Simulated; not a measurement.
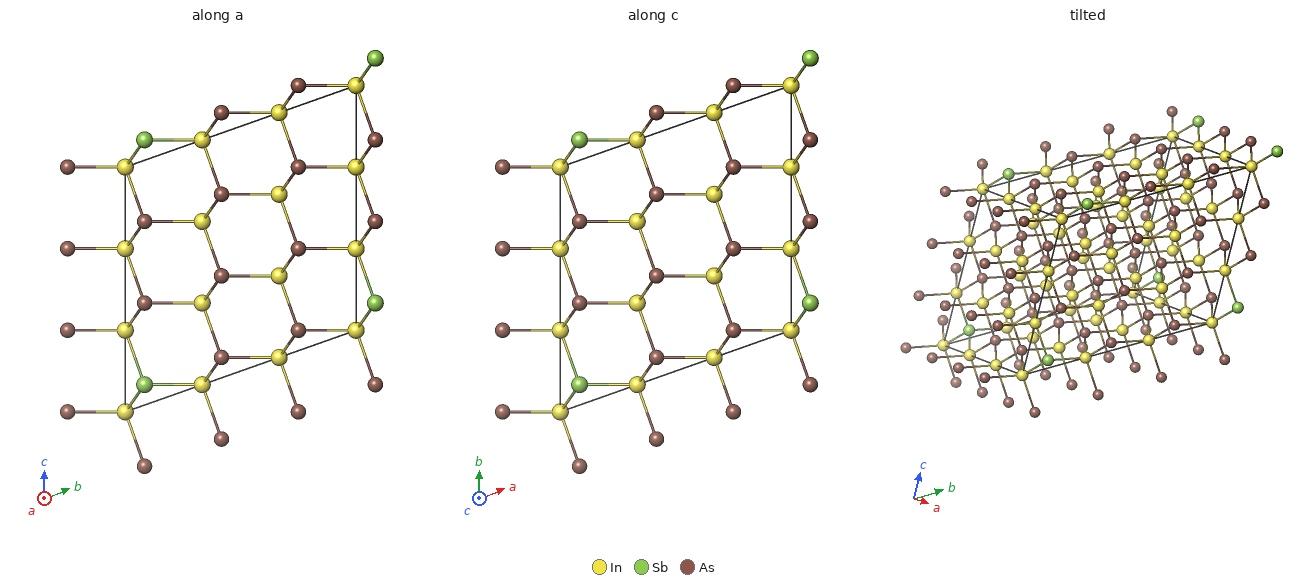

Ball-and-stick drawing of the structure, looking along the a axis, along the c axis and slightly off an axis. The frame is the simulation cell; atoms at its boundary are shown with their periodic copies. A few atoms beyond the faces are included.

The composition is In$_{27}$SbAs$_{26}$.

### What lies around Sb?

Each Sb has four In in a tetrahedral arrangement.

### What does the coordination shell of As look like?

Four In in a tetrahedral arrangement.

### How do the bonded atoms link up through the crystal?

The bonds build a three-dimensional framework.

The structure comes from a structure as deposited in the Crystallography Open Database, repeated into a supercell with a point defect put in. Earlier steps of the study may have refined or changed the cell and positions. A calculation with the program used it as input.

At this level of theory the cell isn't at rest (compressed, at 5 GPa and force components up to 0.8 eV/Å), so its distances can differ from those at equilibrium, the more so the softer the solid.

Run time: the run behind this (54 atoms in its input) took 50 s (wall time) on 4 threads of AMD EPYC 9R14 (Zen 4), with a peak memory of 8.6 GiB. The host was shared, so the time is rough. The program was a development build.
